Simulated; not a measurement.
**Single-point calculation, with input and output: GeSe$_{2}$ (part 2 of 2)**

GeSe$_{2}$ (I-42d, 6 atoms in the cell); DFT PBE, spin-orbit coupling, plane waves, PAW; cutoff 420 eV, 6×6×6 k-mesh, Gaussian smearing of 0.02 eV. The structure derives from a Materials Project entry. It belongs to a series of runs on one base structure; here: spin orbit: on.

Geometry of the input (Å; fractional positions):
```
-2.9683  2.9683  4.7857
2.9683  -2.9683  4.7857
2.9683  2.9683  -4.7857
Ge 0.7500  0.2500  0.5000
Ge 0.0000  0.0000  0.0000
Se 0.6370  0.6250  0.5120
Se 0.3750  0.8870  0.0120
Se 0.8750  0.3630  0.9880
Se 0.1130  0.1250  0.4880
```

Output, continued:
```
  k-point 1: bands = ["-42.0430", "-42.0430", "-42.0430", "-42.0429", "-42.0428", "-42.0428", "-42.0427", "-42.0427", "-41.8749", "-41.8749", "-41.8748", "-41.8748", "-41.8748", "-41.8748", "-41.8748", "-41.8747", "-41.1785", "-41.1785", "-41.1785", "-41.1784", "-41.1784", "-41.1784", "-41.1781", "-41.1781", "-41.0409", "-41.0409", "-41.0408", "-41.0408", "-41.0408", "-41.0408", "-41.0407", "-41.0407", "-40.9618", "-40.9617", "-40.9617", "-40.9617", "-40.9616", "-40.9616", "-40.9615", "-40.9615", "-19.4963", "-19.4951", "-19.4929", "-19.4927", "-19.4910", "-19.4901", "-19.4862", "-19.4859", "-18.9278", "-18.9245", "-18.9234", "-18.9203", "-18.9050", "-18.9035", "-18.9028", "-18.9018", "-18.9010", "-18.8997", "-18.8987", "-18.8982", "-8.4623", "-8.4617", "-6.8311", "-6.8292", "-6.6952", "-6.6932", "-6.3413", "-6.3379", "-3.2708", "-3.2675", "-0.6771", "-0.6480", "1.1479", "1.1564", "1.3492", "1.4124", "2.0385", "2.0722", "2.2007", "2.2330", "3.6865", "3.7476", "3.7592", "3.7756", "3.9654", "3.9782", "4.5657", "4.6925", "4.9990", "5.0842", "5.2696", "5.3346", "7.7682", "7.8193", "8.0849", "8.1233", "8.6981", "8.7281", "9.7994", "9.8162", "10.0948", "10.1255", "10.6074", "10.6137", "11.6463", "11.7070", "11.9044", "11.9194", "12.9671", "12.9699", "13.2843", "13.3188"]
  k-point 2: bands = ["-42.0430", "-42.0430", "-42.0429", "-42.0429", "-42.0428", "-42.0428", "-42.0428", "-42.0427", "-41.8749", "-41.8749", "-41.8749", "-41.8748", "-41.8748", "-41.8748", "-41.8748", "-41.8747", "-41.1785", "-41.1785", "-41.1785", "-41.1784", "-41.1784", "-41.1783", "-41.1782", "-41.1781", "-41.0409", "-41.0409", "-41.0408", "-41.0408", "-41.0408", "-41.0408", "-41.0407", "-41.0407", "-40.9617", "-40.9617", "-40.9617", "-40.9616", "-40.9616", "-40.9616", "-40.9616", "-40.9615", "-19.4960", "-19.4940", "-19.4939", "-19.4927", "-19.4899", "-19.4895", "-19.4872", "-19.4869", "-18.9278", "-18.9252", "-18.9220", "-18.9196", "-18.9060", "-18.9044", "-18.9034", "-18.9018", "-18.9005", "-18.8991", "-18.8991", "-18.8980", "-8.1354", "-8.1342", "-7.2174", "-7.2153", "-6.7413", "-6.7381", "-6.5181", "-6.5138", "-2.7544", "-2.7474", "-1.3457", "-1.3256", "1.4987", "1.5318", "1.7993", "1.8476", "1.9366", "2.0169", "2.5226", "2.5411", "3.2646", "3.3219", "3.7823", "3.9062", "4.4093", "4.4285", "4.5761", "4.7403", "4.9052", "4.9830", "5.0759", "5.0891", "7.6978", "7.8316", "7.8667", "7.9547", "9.1648", "9.1906", "9.7919", "9.9029", "10.0235", "10.0694", "10.4354", "10.4900", "10.7944", "10.8190", "12.0955", "12.1045", "12.7641", "12.7678", "13.1479", "13.1637"]
  k-point 29: bands = ["-42.0429", "-42.0429", "-42.0429", "-42.0429", "-42.0428", "-42.0428", "-42.0428", "-42.0428", "-41.8749", "-41.8749", "-41.8749", "-41.8749", "-41.8748", "-41.8748", "-41.8748", "-41.8748", "-41.1785", "-41.1785", "-41.1785", "-41.1785", "-41.1783", "-41.1783", "-41.1783", "-41.1783", "-41.0408", "-41.0408", "-41.0408", "-41.0408", "-41.0408", "-41.0408", "-41.0408", "-41.0408", "-40.9617", "-40.9617", "-40.9617", "-40.9617", "-40.9616", "-40.9616", "-40.9616", "-40.9616", "-19.4943", "-19.4943", "-19.4943", "-19.4943", "-19.4882", "-19.4882", "-19.4882", "-19.4882", "-18.9239", "-18.9239", "-18.9239", "-18.9239", "-18.9035", "-18.9035", "-18.9035", "-18.9035", "-18.8991", "-18.8991", "-18.8991", "-18.8991", "-7.6904", "-7.6904", "-7.6904", "-7.6904", "-6.7187", "-6.7187", "-6.7187", "-6.7187", "-1.9498", "-1.9498", "-1.9498", "-1.9498", "1.8152", "1.8152", "1.8152", "1.8152", "3.2516", "3.2516", "3.2516", "3.2516", "3.4170", "3.4170", "3.4170", "3.4170", "3.6505", "3.6505", "3.6505", "3.6505", "5.0854", "5.0854", "5.0854", "5.0854", "7.2004", "7.2004", "7.2004", "7.2004", "8.5197", "8.5197", "8.5197", "8.5197", "10.1691", "10.1691", "10.1691", "10.1691", "12.2322", "12.2322", "12.2322", "12.2322", "12.3285", "12.3285", "12.3285", "12.3285"]
--- Löwdin populations: 6 sites ---
  site symbol       q [e]
     0     Ge     13.5664
     1     Ge     13.5664
     2     Se     16.1445
     3     Se     16.1445
     4     Se     16.1445
     5     Se     16.1445
  spilling = 0.003143 (of n_electrons = 92.000000)
```

File populations.tsv:
```
# site	symbol	l	j	q
# orbitals = lowdin
# n_electrons = 92.000000
# spilling = 0.003143
0	Ge	0_4S	0.5	1.324556
0	Ge	1_4P	0.5	0.771796
0	Ge	1_4P	1.5	1.471966
0	Ge	2_3D	1.5	3.999240
0	Ge	2_3D	2.5	5.998793
1	Ge	0_4S	0.5	1.324556
1	Ge	1_4P	0.5	0.771796
1	Ge	1_4P	1.5	1.471966
1	Ge	2_3D	1.5	3.999240
1	Ge	2_3D	2.5	5.998793
2	Se	0_4S	0.5	1.813987
2	Se	1_4P	0.5	1.486461
2	Se	1_4P	1.5	2.844305
2	Se	2_3D	1.5	3.999904
2	Se	2_3D	2.5	5.999881
3	Se	0_4S	0.5	1.813987
3	Se	1_4P	0.5	1.486461
3	Se	1_4P	1.5	2.844305
3	Se	2_3D	1.5	3.999904
3	Se	2_3D	2.5	5.999881
4	Se	0_4S	0.5	1.813987
4	Se	1_4P	0.5	1.486461
4	Se	1_4P	1.5	2.844305
4	Se	2_3D	1.5	3.999904
4	Se	2_3D	2.5	5.999881
5	Se	0_4S	0.5	1.813987
5	Se	1_4P	0.5	1.486461
5	Se	1_4P	1.5	2.844305
5	Se	2_3D	1.5	3.999904
5	Se	2_3D	2.5	5.999881
```

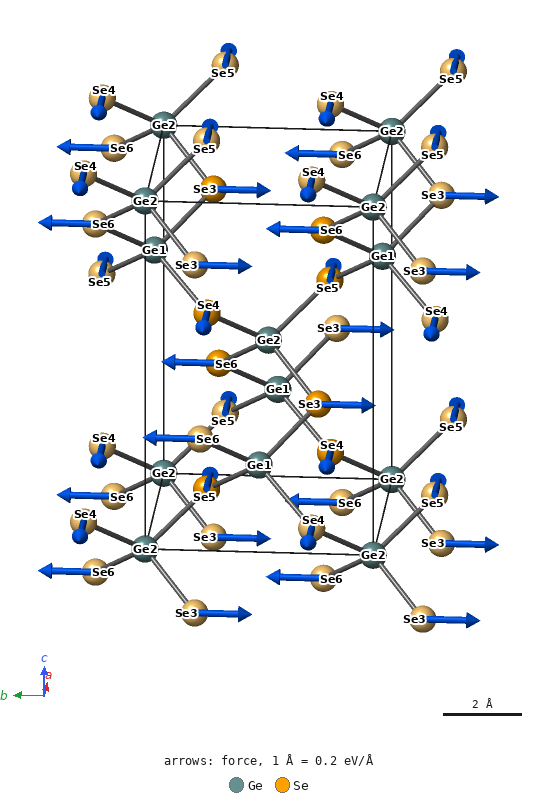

Forces on the atoms as blue arrows (ball-and-stick view of the cell 2 times as large as that of the calculation, set on its symmetry axes, seen at an oblique angle; neighbours outside the cell are drawn fainter; atoms are numbered from 1 in the order of the input). The largest act on all 4 Se atoms (0.30 eV/Å). The geometry is not a stationary point of this energy.

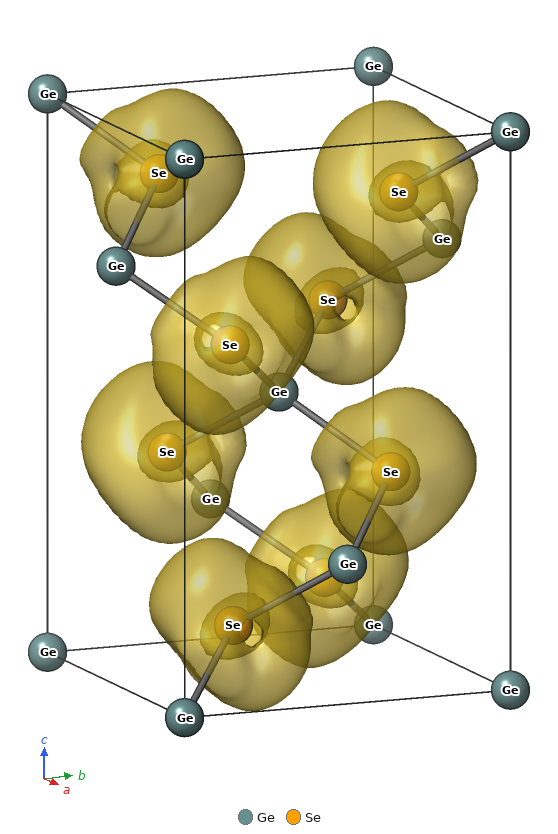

Isosurface of the electron localisation function at 0.65 (yellow), seen slightly off an axis. Core shells and regions of very low density are left out. Sticks mark near contacts. The outline is the cell set on symmetry axes. Values along some short contacts: Ge–Se (2.37 Å): the ELF is about 0.75 at the midpoint. The plotted fields are those of the smooth pseudo-waves, so they aren't physical inside the PAW spheres.

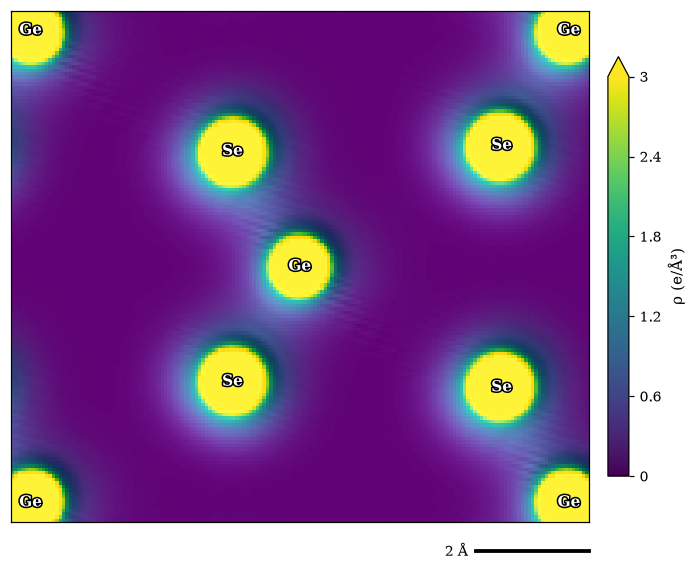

Valence charge density (pseudo) on the (11̄0) plane of the conventional cell. Atoms in the plane: Ge and Se. Ge–Se (2.37 Å): ρ is about 0.61 e/Å³ halfway. Away from the nuclei the density in this plane falls to 0.009 e/Å³ at its lowest.

Timing: the PBE single point with spin-orbit coupling behind this (6 atoms in its input) took 5 min of wall time on one thread of Arm Neoverse V1, with a peak memory of 1.3 GiB. Command: `dft run input.yaml --threads 1 --pin off --max-ram 2560MiB --backend cpu --events-out ev --progress --plain --runs-dir out`. The host was shared with other jobs. The program was a development build.
